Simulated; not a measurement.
Scan of the plane-wave cutoff (density cutoff scaled with it).
- system: Si (Ia-3, 8 atoms in the cell)
- method: unnamed code, DFT PBE, scalar-relativistic, plane waves, PAW; 8×8×8 k-mesh, Gaussian smearing of 0.1 eV
ΔE is the free energy less its value at the largest setting, 850 eV.
Dashed lines or grey bands mark the tolerance: 1 meV/atom and 0.005 eV/Å.
The atoms sit off their equilibrium sites.
Values: 150 eV, 200 eV, 250 eV, 300 eV, 350 eV, 380 eV, 420 eV, 460 eV, 520 eV, 600 eV, 700 eV and 850 eV.

> How do the results converge (to 1 meV/atom and 0.005 eV/Å)?

The free energy is within 1 meV/atom of the largest setting's value from 420 eV on. It is off by 300 meV/atom at 150 eV, 18 meV/atom at 300 eV and 1.4 meV/atom at 380 eV (always above it). The largest force is within 0.005 eV/Å of the largest setting's value from 300 eV on. It is 0.043 eV/Å at 150 eV, 0.100 eV/Å at 200 eV, 0.159 eV/Å at 250 eV and 0.180 eV/Å at 850 eV. The smaller bases give higher energies, which fall towards the limit as the basis grows.

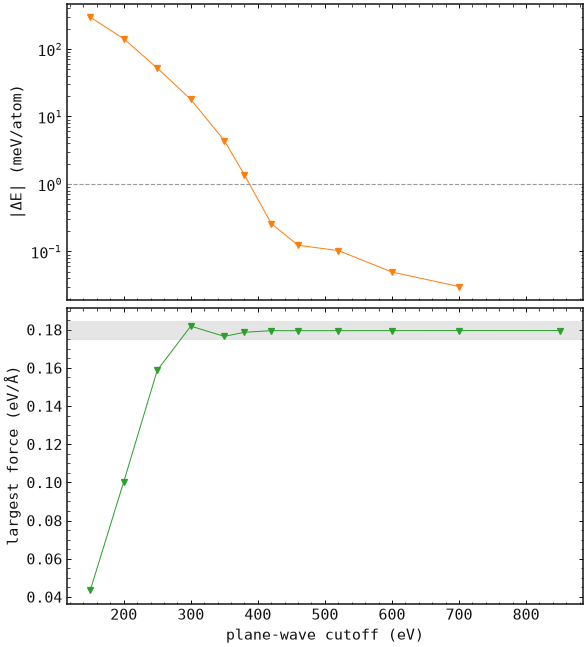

Time and hardware: 12 timed runs behind this (PBE single point; inputs of 8 atoms) took 1.4 to 11 s of wall time each (median 4.7 s), on 2 threads of Intel Xeon at 2.7 GHz. The hosts were shared, and the program was a development build.
